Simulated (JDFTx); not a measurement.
# Sn (P-1) in JDFTx: convergence with rho ratio

Aim: find how far rho ratio must go before the results for Sn settle, at r2SCAN. This setting moves, with any that are tied to it; all else stays.

Everything below comes from runs of JDFTx 1.7.0 (patched build). Logs are shortened: lines on timing, memory, paths and dates and some standing lists are left out, and cuts for length are marked. The log counts tension as positive stress, the text compression.

## 1. The cell of the first run

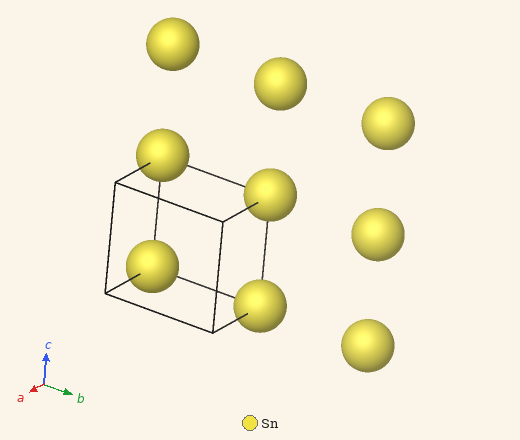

The structure, seen slightly off an axis (tin yellow).

This isn't the form of Sn at room conditions, which is tetragonal (white tin).

The cell isn't the ideal one: cell strained at random at fixed volume.

## 2. With rho ratio 4

Sn.in

```
lattice \
   -3.8776802132     3.9713728345     3.6513174796 \
    3.9827716625    -3.9649175300     3.7385547965 \
    3.0933720619     3.1860347824    -3.0715551738
coords-type Lattice
ion Sn     0.0541800000     0.0248030000     0.0299240000 1

ion-species pseudo/Sn.upf
elec-cutoff 40
elec-ex-corr mgga-x-r2scan mgga-c-r2scan
kpoint-folding 5 5 5
elec-smearing Fermi 0.0018374661
elec-n-bands 13
electronic-SCF nIterations 100 energyDiffThreshold 1e-09
electronic-minimize nIterations 30 energyDiffThreshold 1e-7
forces-output-coords Cartesian

dump-name run.$VAR
dump End Ecomponents EigStats BandEigs Kpoints Forces Stress
```

Potentials or basis: SG15-PBE-1.2 with smoothed tails.

Started as:

```console
$ jdftx -c 1 -i Sn.in -o Sn.out
```

Run time: 5.1 min. Hardware: 1 thread of Arm Neoverse V1, shared host; peak memory 0.1 GiB.

The run converged. Its results:

```
Free energy            : -1631.3118 eV
Pressure               : 0.0 GPa
Band gap on the k mesh : none (metal or under the smearing width)
```

## 3. With rho ratio 5

Changes to Sn.in since step 2:

```diff
@@ -8,3 +8,3 @@
 ion-species pseudo/Sn.upf
-elec-cutoff 40
+elec-cutoff 40 200
 elec-ex-corr mgga-x-r2scan mgga-c-r2scan
```

Potentials or basis: SG15-PBE-1.2 with smoothed tails.

Started as:

```console
$ jdftx -c 1 -i Sn.in -o Sn.out
```

It took 5.5 min on 1 thread of Arm Neoverse V1, shared host; peak memory 0.11 GiB.

The run converged. Its results:

| Quantity | Value |
| --- | --- |
| Free energy | -1631.3116 eV |
| Pressure | -0.1 GPa |
| Band gap on the k mesh | none (metal or under the smearing width) |

## 4. With rho ratio 6

Changes to Sn.in since step 3:

```diff
@@ -8,3 +8,3 @@
 ion-species pseudo/Sn.upf
-elec-cutoff 40 200
+elec-cutoff 40 240
 elec-ex-corr mgga-x-r2scan mgga-c-r2scan
```

Started as:

```console
$ jdftx -c 1 -i Sn.in -o Sn.out
```

Wall time 5.6 min (1 thread of Arm Neoverse V1, shared host); peak memory 0.12 GiB.

Results (log left out):

| Item | Value |
| --- | --- |
| Free energy | -1631.3115 eV |
| Pressure | -0.1 GPa |
| Band gap on the k mesh | none (metal or under the smearing width) |

## 5. With rho ratio 8

Changes to Sn.in since step 4:

```diff
@@ -8,3 +8,3 @@
 ion-species pseudo/Sn.upf
-elec-cutoff 40 240
+elec-cutoff 40 320
 elec-ex-corr mgga-x-r2scan mgga-c-r2scan
```

Started as:

```console
$ jdftx -c 1 -i Sn.in -o Sn.out
```

It took 5.7 min on 1 thread of Arm Neoverse V1, shared host; peak memory 0.15 GiB.

Results (log left out):

* Free energy: -1631.3114 eV
* Pressure: -0.1 GPa
* Band gap on the k mesh: none (metal or under the smearing width)

## 6. With rho ratio 10

Changes to Sn.in since step 5:

```diff
@@ -8,3 +8,3 @@
 ion-species pseudo/Sn.upf
-elec-cutoff 40 320
+elec-cutoff 40 400
 elec-ex-corr mgga-x-r2scan mgga-c-r2scan
```

Potentials or basis: SG15-PBE-1.2 with smoothed tails.

Started as:

```console
$ jdftx -c 1 -i Sn.in -o Sn.out
```

The program printed:

```text
*************** JDFTx 1.7.0 (patched build) ***************

Input parsed successfully to the following command list (including defaults):

basis kpoint-dependent
coords-type Lattice
core-overlap-check vector
coulomb-interaction Periodic
davidson-band-ratio 1.1
dump End Forces BandEigs EigStats Ecomponents Stress Kpoints
dump-name run.$VAR
elec-cutoff 40 400
elec-eigen-algo Davidson
elec-ex-corr mgga-x-r2scan mgga-c-r2scan
elec-n-bands 13 1
elec-smearing Fermi 0.00183747
electronic-minimize  \
	dirUpdateScheme      FletcherReeves \
	linminMethod         DirUpdateRecommended \
	nIterations          30 \
	history              15 \
	knormThreshold       0 \
	maxThreshold         no \
	energyDiffThreshold  1e-07 \
	nEnergyDiff          2 \
	convergeAll          no \
	alphaTstart          1 \
	alphaTmin            1e-10 \
	updateTestStepSize   yes \
	alphaTreduceFactor   0.1 \
	alphaTincreaseFactor 3 \
	nAlphaAdjustMax      3 \
	wolfeEnergy          0.0001 \
	wolfeGradient        0.9 \
	abortOnFailedStep    no \
	fdTest               no
electronic-scf  \
	nIterations	100 \
	energyDiffThreshold	1e-09 \
	residualThreshold	1e-07 \
	mixFraction	0.5 \
	qMetric	0.8 \
	history	10 \
	nEigSteps	2 \
	eigDiffThreshold	1e-08 \
	mixedVariable	Density \
	qKerker	0.8 \
	qKappa	-1 \
	verbose	no \
	mixFractionMag	1.5
exchange-regularization WignerSeitzTruncated
fluid None
fluid-ex-corr lda-TF lda-PZ
fluid-gummel-loop 10 1.000000e-05
fluid-minimize  \
	dirUpdateScheme      PolakRibiere \
	linminMethod         DirUpdateRecommended \
	nIterations          100 \
	history              15 \
	knormThreshold       0 \
	maxThreshold         no \
	energyDiffThreshold  0 \
	nEnergyDiff          2 \
	convergeAll          no \
	alphaTstart          1 \
	alphaTmin            1e-10 \
	updateTestStepSize   yes \
	alphaTreduceFactor   0.1 \
	alphaTincreaseFactor 3 \
	nAlphaAdjustMax      3 \
	wolfeEnergy          0.0001 \
	wolfeGradient        0.9 \
	abortOnFailedStep    no \
	fdTest               no
fluid-solvent H2O 55.338 ScalarEOS \
	epsBulk 78.4 \
	pMol 0.92466 \
	epsInf 1.77 \
	Pvap 1.06736e-10 \
	sigmaBulk 4.62e-05 \
	Rvdw 2.61727 \
	Res 1.42 \
	tauNuc 343133 \
	poleEl 15 7 1
forces-output-coords Cartesian
ion Sn   0.054180000000000   0.024803000000000   0.029924000000000 1
ion-species pseudo/Sn.upf
ion-width 0
ionic-minimize  \
	dirUpdateScheme      L-BFGS \
	linminMethod         DirUpdateRecommended \
	nIterations          0 \
	history              15 \
	knormThreshold       0.0001 \
	maxThreshold         no \
	energyDiffThreshold  1e-06 \
	nEnergyDiff          2 \
	convergeAll          no \
	alphaTstart          1 \
	alphaTmin            1e-10 \
	updateTestStepSize   yes \
	alphaTreduceFactor   0.1 \
	alphaTincreaseFactor 3 \
	nAlphaAdjustMax      3 \
	wolfeEnergy          0.0001 \
	wolfeGradient        0.9 \
	abortOnFailedStep    no \
	fdTest               no
kpoint   0.000000000000   0.000000000000   0.000000000000  1.00000000000000
kpoint-folding 5 5 5
latt-move-scale 1 1 1
latt-scale 1 1 1
lattice  \
	  -3.877680213200000    3.971372834500000    3.651317479600000  \
	   3.982771662500000   -3.964917530000000    3.738554796500000  \
	   3.093372061900000    3.186034782400000   -3.071555173800000
lattice-minimize  \
	dirUpdateScheme      L-BFGS \
	linminMethod         DirUpdateRecommended \
	nIterations          0 \
	history              15 \
	knormThreshold       0 \
	maxThreshold         no \
	energyDiffThreshold  1e-06 \
	nEnergyDiff          2 \
	convergeAll          no \
	alphaTstart          1 \
	alphaTmin            1e-10 \
	updateTestStepSize   yes \
	alphaTreduceFactor   0.1 \
	alphaTincreaseFactor 3 \
	nAlphaAdjustMax      3 \
	wolfeEnergy          0.0001 \
	wolfeGradient        0.9 \
	abortOnFailedStep    no \
	fdTest               no
lcao-params -1 1e-06 0.00183747
pcm-variant GLSSA13
perturb-minimize  \
	nIterations            0 \
	algorithm              MINRES \
	residualTol            0.0001 \
	residualDiffThreshold  0.0001 \
	CGBypass               no \
	recomputeResidual      no
spintype no-spin
subspace-rotation-factor 1 yes
symmetries automatic
symmetry-threshold 0.0001

---------- Setting up symmetries ----------

Non-trivial transmission matrix:
[   1  -1   0  ]
[   1   0   0  ]
[   1   0   1  ]
with reduced lattice vectors:
[      3.745010      3.877680      3.651317  ]
[      3.756409     -3.982772      3.738555  ]
[      3.207852     -3.093372     -3.071555  ]

Found 2 point-group symmetries of the bravais lattice
Found 2 space-group symmetries with basis
Applied RMS atom displacement 0 bohrs to make symmetries exact.

---------- Initializing the Grid ----------
R =
[     -3.87768      3.97137      3.65132  ]
[      3.98277     -3.96492      3.73855  ]
[      3.09337      3.18603     -3.07156  ]
unit cell volume = 184.59
G =
[ 0.00909842   0.811191    0.99816  ]
[   0.810051   0.020955   0.988456  ]
[   0.849406   0.838688 -0.0150583  ]
Minimum fftbox size, Smin = [  60  60  56  ]
Chosen fftbox size, S = [  60  60  56  ]

---------- Initializing tighter grid for wavefunction operations ----------
R =
[     -3.87768      3.97137      3.65132  ]
[      3.98277     -3.96492      3.73855  ]
[      3.09337      3.18603     -3.07156  ]
unit cell volume = 184.59
G =
[ 0.00909842   0.811191    0.99816  ]
[   0.810051   0.020955   0.988456  ]
[   0.849406   0.838688 -0.0150583  ]
Minimum fftbox size, Smin = [  40  40  36  ]
Chosen fftbox size, S = [  40  40  36  ]

---------- Exchange Correlation functional ----------
Initialized LibXC exchange functional 'Re-regularized SCAN exchange by Furness et al'
Initialized LibXC correlation functional 'Re-regularized SCAN correlation by Furness et al'

---------- Setting up pseudopotentials ----------
Width of ionic core gaussian charges (only for fluid interactions / plotting) set to 0

Reading pseudopotential file 'pseudo/Sn.upf':
  'Sn' pseudopotential, 'PBE' functional
  Generated using ONCVPSP code by D. R. Hamann
  14 valence electrons, 0 orbitals, 6 projectors, 602 radial grid points, with lMax = 2
  Core radius for overlap checks: 2.76 bohrs.

Initialized 1 species with 1 total atoms.

Folded 1 k-points by 5x5x5 to 125 k-points.

---------- Setting up k-points, bands, fillings ----------
Reduced to 63 k-points under symmetry.
Computing the number of bands and number of electrons
Calculating initial fillings.
nElectrons:  14.000000   nBands: 13   nStates: 63

----- Setting up reduced wavefunction bases (one per k-point) -----
average nbasis = 2230.440 , ideal nbasis = 2230.450

---------- Setting up ewald sum ----------
Optimum gaussian width for ewald sums = 2.241373 bohr.
Real space sum over 2197 unit cells with max indices [  6  6  6  ]
Reciprocal space sum over 2197 terms with max indices [  6  6  6  ]

---------- Allocating electronic variables ----------
Initializing wave functions:  (No orbitals for LCAO)  bandwidth-limited random numbers

Setting the auxilliary hamiltonian equal to the subspace hamiltonian.

-------- Electronic minimization -----------
Will mix electronic and kinetic density at each iteration.
	FillingsUpdate:  mu: +0.921186918  nElectrons: 14.000000
	FillingsUpdate:  mu: -0.157994619  nElectrons: 14.000000
SCF: Cycle:  0   F: -56.011652588358878   dF: -1.598e+01   |Residual|: 4.695e+00   |deigs|: 1.303e+00
	FillingsUpdate:  mu: +0.170011001  nElectrons: 14.000000
SCF: Cycle:  1   F: -58.395137566669320   dF: -2.383e+00   |Residual|: 5.636e+00   |deigs|: 2.278e-01
	FillingsUpdate:  mu: +0.018454095  nElectrons: 14.000000
SCF: Cycle:  2   F: -57.255383956567378   dF: +1.140e+00   |Residual|: 8.177e+00   |deigs|: 2.195e-01
	FillingsUpdate:  mu: +0.547496777  nElectrons: 14.000000
SCF: Cycle:  3   F: -59.617498084105314   dF: -2.362e+00   |Residual|: 1.675e+00   |deigs|: 1.204e+00
	FillingsUpdate:  mu: +0.471354025  nElectrons: 14.000000
SCF: Cycle:  4   F: -59.941045380167516   dF: -3.235e-01   |Residual|: 5.834e-01   |deigs|: 2.111e-01
	FillingsUpdate:  mu: +0.458620969  nElectrons: 14.000000
SCF: Cycle:  5   F: -59.948329054309191   dF: -7.284e-03   |Residual|: 1.268e-01   |deigs|: 1.951e-02
	FillingsUpdate:  mu: +0.452283635  nElectrons: 14.000000
SCF: Cycle:  6   F: -59.949420525242175   dF: -1.091e-03   |Residual|: 1.855e-01   |deigs|: 1.856e-02
	FillingsUpdate:  mu: +0.450396063  nElectrons: 14.000000
SCF: Cycle:  7   F: -59.949564096767155   dF: -1.436e-04   |Residual|: 5.271e-02   |deigs|: 1.655e-03
	FillingsUpdate:  mu: +0.449988715  nElectrons: 14.000000
SCF: Cycle:  8   F: -59.949582218223526   dF: -1.812e-05   |Residual|: 1.217e-02   |deigs|: 6.256e-04
	FillingsUpdate:  mu: +0.449248400  nElectrons: 14.000000
SCF: Cycle:  9   F: -59.949589263133660   dF: -7.045e-06   |Residual|: 3.043e-03   |deigs|: 1.270e-03
	FillingsUpdate:  mu: +0.449281175  nElectrons: 14.000000
SCF: Cycle: 10   F: -59.949589454085526   dF: -1.910e-07   |Residual|: 2.234e-03   |deigs|: 7.974e-05
	FillingsUpdate:  mu: +0.449241685  nElectrons: 14.000000
SCF: Cycle: 11   F: -59.949589647690082   dF: -1.936e-07   |Residual|: 5.709e-04   |deigs|: 1.451e-04
	FillingsUpdate:  mu: +0.449253387  nElectrons: 14.000000
SCF: Cycle: 12   F: -59.949589658686186   dF: -1.100e-08   |Residual|: 1.767e-04   |deigs|: 2.889e-05
	FillingsUpdate:  mu: +0.449250235  nElectrons: 14.000000
SCF: Cycle: 13   F: -59.949589663030700   dF: -4.345e-09   |Residual|: 9.924e-05   |deigs|: 1.189e-05
	FillingsUpdate:  mu: +0.449249700  nElectrons: 14.000000
SCF: Cycle: 14   F: -59.949589664358740   dF: -1.328e-09   |Residual|: 1.678e-05   |deigs|: 8.409e-06
	FillingsUpdate:  mu: +0.449249719  nElectrons: 14.000000
SCF: Cycle: 15   F: -59.949589664558928   dF: -2.002e-10   |Residual|: 7.847e-06   |deigs|: 4.905e-06
	FillingsUpdate:  mu: +0.449249850  nElectrons: 14.000000
SCF: Cycle: 16   F: -59.949589664617072   dF: -5.814e-11   |Residual|: 1.337e-06   |deigs|: 3.993e-06
SCF: Converged (|Delta E|<1.000000e-09 for 2 iters).

Setting wave functions to eigenvectors of Hamiltonian

# Stress tensor in Cartesian coordinates [Eh/a0^3]:
[  7.10851e-05  0.000118055  -5.4933e-05  ]
[  0.000118055  6.59371e-05 -2.67972e-05  ]
[  -5.4933e-05 -2.67972e-05 -0.000128981  ]

# Ionic positions in lattice coordinates:
ion Sn   0.054180000000000   0.024803000000000   0.029924000000000 1

# Forces in Cartesian coordinates:
force Sn   0.000000000000000   0.000000000000000   0.000000000000000 1

# Energy components:
   Eewald =      -49.6020100451016717
       EH =       10.8958222757771672
     Eloc =      -30.6475583359916683
      Enl =      -14.7881933202792606
      Exc =       -6.9950711222269835
       KE =       31.1877325676107837
-------------------------------------
     Etot =      -59.9492779802116331
       TS =        0.0003116844054417
-------------------------------------
        F =      -59.9495896646170721

IonicMinimize: Iter:   0  F: -59.949589664617072  |grad|_K:  0.000e+00
IonicMinimize: Converged (|grad|_K<1.000000e-04).

Dumping 'run.eigStats' ...
	eMin: -0.330851 at state 8 ( [ +0.000000 +0.400000 +0.000000 ] spin 0 )
	HOMO: +0.449136 at state 6 ( [ +0.000000 +0.200000 -0.400000 ] spin 0 )
	mu  : +0.449250
	LUMO: +0.450793 at state 25 ( [ +0.200000 +0.400000 +0.400000 ] spin 0 )
	eMax: +1.215061 at state 9 ( [ +0.000000 +0.400000 +0.200000 ] spin 0 )
	HOMO-LUMO gap: +0.001656
	Optical gap  : +0.028323 at state 61 ( [ +0.400000 -0.200000 -0.400000 ] spin 0 )
Done!
```

Wall time 5.8 min (1 thread of Arm Neoverse V1, shared host); peak memory 0.17 GiB.

What came out:

```yaml
Free_energy: -1631.3114 eV
Pressure: -0.1 GPa
Band_gap_on_the_k_mesh: none (metal or under the smearing width)
```

## 7. The series at a glance

| rho ratio | energy less the tightest run, at zero smearing (meV/atom) | pressure (GPa) | SCF cycles | CPU time (s) | peak memory (GiB) |
| --- | --- | --- | --- | --- | --- |
| 4 | -0.31 | -0.03 | 17 | 310 | 0.1 |
| 5 | -0.14 | -0.08 | 17 | 330 | 0.11 |
| 6 | -0.02 | -0.08 | 17 | 330 | 0.12 |
| 8 | -0.01 | -0.08 | 17 | 340 | 0.15 |
| 10 | 0.00 | -0.08 | 17 | 350 | 0.17 |

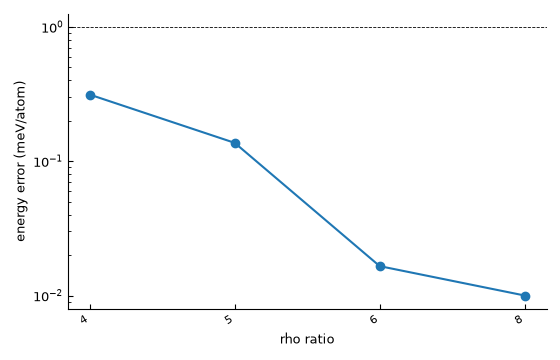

Size of the energy error against the tightest run, which is left out; errors under 0.01 meV/atom are drawn at 0.01, and the dashed line marks 1 meV/atom.

Against the tightest run, the energy stays within 1 meV/atom from 4 on; the pressure stays within 0.1 GPa from 4 on. The tightest run that finished is the yardstick and may itself not be fully converged.

Caveats: all runs use coarse meshes; the potentials were made for another functional, which shifts forces and pressure.
